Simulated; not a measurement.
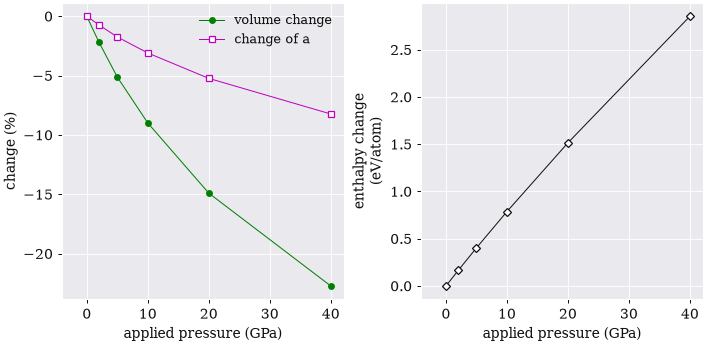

The figure shows the volume change, change of a and enthalpy change against applied pressure for KCoF₃, space group Pm-3m (No. 221).

Cell as given: a = 4.048 Å, b = 4.048 Å, c = 4.048 Å, α = 90.00°, β = 90.00°, γ = 90.00°; 5 atoms.

Computed with an electronic-structure code: volume, enthalpy and cell of a crystal along a series of hydrostatic pressures at zero temperature, keeping its symmetry; changes are against the given cell; the k mesh follows the cell and the gap; plane waves with PAW datasets, Γ-centred k mesh; energies extrapolated to zero smearing. Level: r2SCAN+U, collinear spin. Hubbard U_eff: Co d 3.32 eV. The state reached is ferromagnetic.

- wave cutoff: 500 eV
- occupations: Gaussian
- k mesh at zero pressure: 10×10×10
- smearing width at zero pressure: 0.1 eV

The change of b equals the change of a; the change of c equals the change of a.

The point at applied pressure −2 GPa is left out of the plot. What does the calculation give there?

```json
{"applied pressure (GPa)": "-2", "volume change (%)": "2.56", "change of a (%)": "0.85", "enthalpy change (eV/atom)": "-0.17"}
```

Limits of the calculation: another magnetic order may lie lower; bands overlap; state may not be the lowest.

Run times: 7 timed runs behind this (inputs of 5 atoms) needed 1.8 to 2.7 min of wall time each (median 2.1 min), on one thread of Arm Neoverse V1 or Arm Neoverse V2. Among them: r2SCAN+U cell relaxation, 2.7 min. The hosts were shared with other jobs. The program was a development build.
